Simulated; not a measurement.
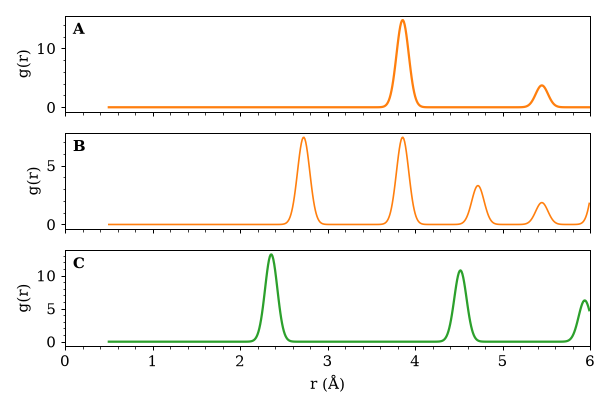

Partial pair correlation functions g(r) computed from the static structure of NdH₂, each distance broadened by a Gaussian of σ = 0.07 Å. It is based on the input geometry of an electronic-structure calculation (not necessarily at equilibrium).

```
Nd H
1.0
     5.45200    0.00000    0.00000
     0.00000    5.45200    0.00000
     0.00000    0.00000    5.45200
Nd H
4 8
Direct
  0.00000 0.00000 0.00000
  0.00000 0.50000 0.50000
  0.50000 0.00000 0.50000
  0.50000 0.50000 0.00000
  0.75000 0.75000 0.25000
  0.25000 0.75000 0.25000
  0.75000 0.25000 0.75000
  0.25000 0.25000 0.75000
  0.25000 0.75000 0.75000
  0.75000 0.75000 0.75000
  0.25000 0.25000 0.25000
  0.75000 0.25000 0.25000
```

> Which pair of elements belongs to which panel?

panel A is Nd–Nd (first distance 3.86 Å); panel B is H–H (first distance 2.73 Å); panel C is Nd–H (first distance 2.36 Å).

> Give the first two coordination shells of each pair (distances closer than 0.12 Å counted as one shell; neighbours averaged over all atoms of the first element).

| pair | first shell (Å) | neighbours in it | second shell (Å) | neighbours in the second |
| --- | --- | --- | --- | --- |
| Nd–Nd | 3.86 | 12 Nd per Nd | 5.45 | 6 |
| H–H | 2.73 | 6 H per H | 3.86 | 12 |
| Nd–H | 2.36 | 8 H per Nd | 4.52 | 24 |

Run time: the run behind this (6 atoms in its input) took 15 s (wall time) on 2 threads (processor not recorded). The program was a development build.
